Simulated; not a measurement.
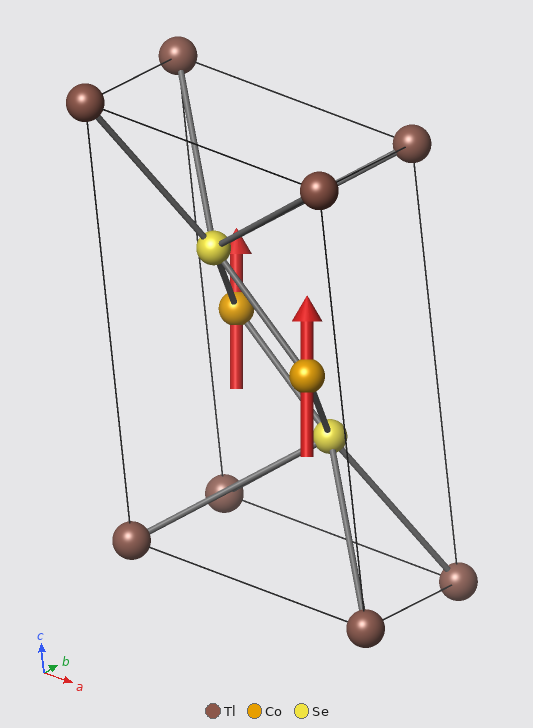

Structure drawing (ball-and-stick), viewed slightly off an axis. The lines enclose the cell (the run's own, in a reduced setting); boundary atoms appear with their images. Arrows are the site magnetic moments above 0.25 μB (those induced on non-metal atoms are left out); longer means larger, and red and blue are up and down (without spin-orbit coupling the axis itself is arbitrary).

This is the state reached for TlCo$_{2}$Se$_{2}$. Computational set-up: unnamed code, DFT PBE+D3(BJ), scalar-relativistic, plane waves, PAW, a 420 eV plane-wave basis, k-points about 0.19 Å⁻¹ apart, Gaussian smearing of 0.1 eV, collinear spins.

Which kind of magnetic order is this?

Answer. Ferromagnetic (within this cell). Site moments: 2 Co +0.8 μB. The net spin moment of the whole cell is 1.7 μB.

The cell started as a structure as deposited in the Crystallography Open Database. The structure drawn was relaxed with the program, DFT PBE+D3(BJ), scalar-relativistic, plane waves, PAW.

The PBE+D3(BJ) cell relaxation behind this (5 atoms in its input) took 4.6 min of wall time on 2 threads of Arm Neoverse V1, with a peak memory of 1.2 GiB. The host was shared, so the time is rough. The program was a development build.
